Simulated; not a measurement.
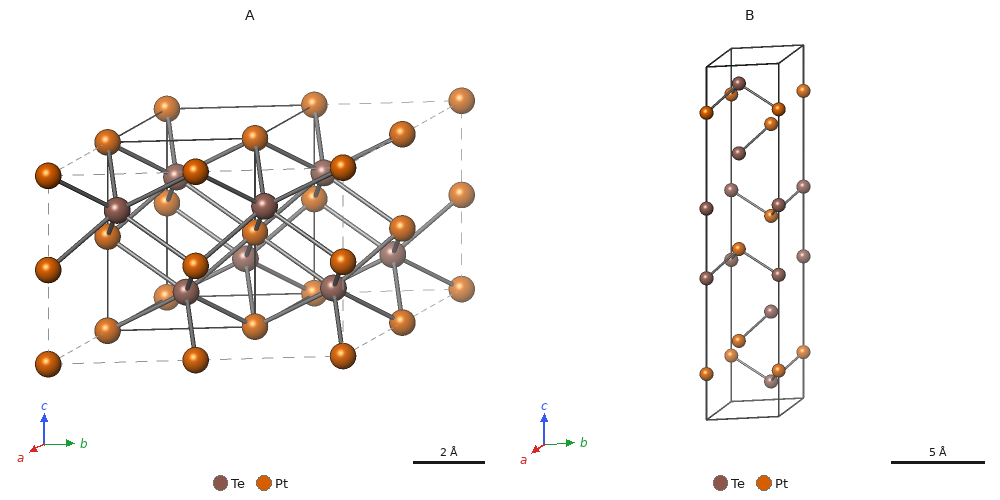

Two structures of TePt, each relaxed (cell and atoms) at zero pressure; conventional cells in solid outline, small ones repeated, each panel with its own scale. Alike in all runs: unnamed code; functional PBEsol; potentials all-electron LAPW, scalar-relativistic; basis error allowed 0.002 eV/atom; occupations fermi-dirac, width 0.05 eV; no spin polarisation; no spin-orbit coupling. The k meshes have like spacings.

**Give the type and space group of each panel.**

A: nickel arsenide (NiAs) type, P6₃/mmc; B: 12 atoms a cell on a rhombohedral (trigonal R) lattice, R-3m.

**Rank them by energy, lowest first.**

B, then A (+132 meV/atom), static energies at zero smearing.

**Could pressure favour another of these structures?**

A is denser (21.4 against 22.4 Å³/atom), so pressure favours it. Setting PΔV equal to ΔE at fixed volumes gives a first estimate of 21 GPa for the crossing; compression of both forms, other phases and heat would move it.

**Collect the results in a table.**

| panel | space group | E − E(lowest) (meV/atom) | volume (Å³/atom) |
| --- | --- | --- | --- |
| B | R-3m | 0 | 22.4 |
| A | P6₃/mmc | 132 | 21.4 |

The starts are database entries or structure types tried for this composition, and the most stable form need not be among them.

Caveat: spin-orbit coupling is left out, which matters for Pt, if less for volumes and forces than for levels.

Cost: of two timed runs behind this (PBEsol cell relaxation; inputs of 4 atoms), the shorter took 89 s of wall time and the longer 5.1 min, on 2 threads of AMD EPYC 7R43 (Zen 3) or Arm Neoverse V1. Launch command: `dft run input.yaml --threads 2 --pin off --max-ram 8192MiB --backend cpu --events-out ev --progress --plain --runs-dir out`. The hosts were shared, so the times are rough. The program was a development build.
